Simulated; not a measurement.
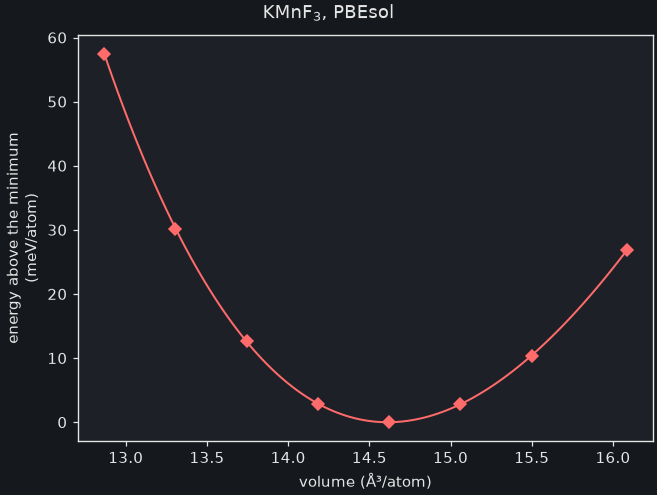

Plotted: energy above the minimum against volume for KMnF₃, space group Pm-3m (No. 221).

Structure:
```cif
data_structure
_symmetry_space_group_name_H-M 'P 1'
_symmetry_Int_Tables_number 1
_cell_length_a 4.1814
_cell_length_b 4.1814
_cell_length_c 4.1814
_cell_angle_alpha 90.000
_cell_angle_beta 90.000
_cell_angle_gamma 90.000
_cell_volume 73.11
loop_
_atom_site_label
_atom_site_type_symbol
_atom_site_fract_x
_atom_site_fract_y
_atom_site_fract_z
_atom_site_occupancy
K1 K 0.50000 0.50000 0.50000 1
Mn1 Mn 0.00000 0.00000 0.00000 1
F1 F 0.50000 0.00000 0.00000 1
F2 F 0.00000 0.50000 0.00000 1
F3 F 0.00000 0.00000 0.50000 1
```

Method: third-order Birch-Murnaghan fit to density functional energies at scaled volumes of the given relaxed cell, shape and atoms relaxed at each volume (as far as symmetry leaves them free); energies count from the fitted minimum; plane waves with PAW datasets, Γ-centred k mesh. Level: PBEsol, collinear spin. The state reached is ferromagnetic.

```tsv
setting	value
wave cutoff	420 eV
k mesh	6×6×6
occupations	Gaussian
smearing width	0.02 eV
```

This calculation gives: equilibrium volume 14.61 Å³/atom and bulk modulus 69.5 GPa.

Now the level changes from PBEsol to r2SCAN. The second calculation uses wave cutoff 500.0 eV and k mesh 8×8×8. Predict the effect.

The equilibrium volume rises from 14.61 to 14.68 Å³/atom (+0.5 %) and the bulk modulus rises from 69.5 to 72.3 GPa (+4.0 %).

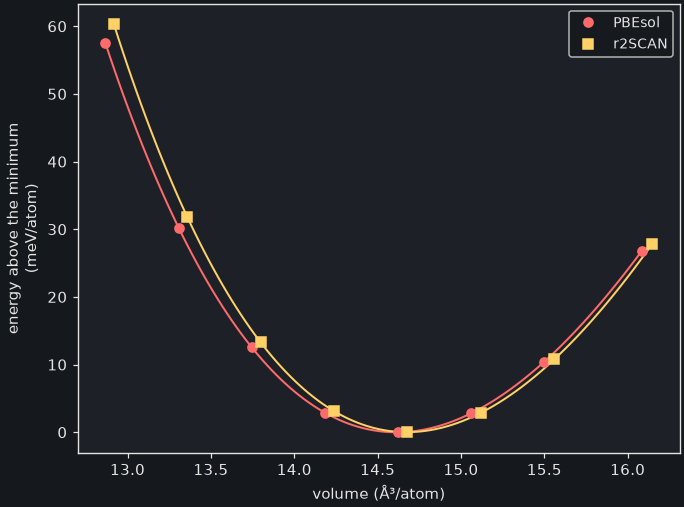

The two results together.

For PBEsol, limits of the calculation: another magnetic order may lie lower.

For r2SCAN, limits of the calculation: another magnetic order may lie lower; state may not be the lowest.

V0 and the bulk modulus come from third-order Birch–Murnaghan fits.

Wall time of the runs with 5 atoms in the input, where recorded: PBEsol single point (7 runs), 5.3 to 8.1 s each on 1 to 2 threads; PBEsol cell relaxation, 14 s on 2 threads; r2SCAN single point (7 runs), 27 to 76 s each on one thread; r2SCAN cell relaxation, 1.9 min on one thread. They ran on various AMD EPYC, Arm Neoverse and Intel Xeon processors. Each time covers all that its run computed. The hosts were shared with other jobs. The program was a development build.
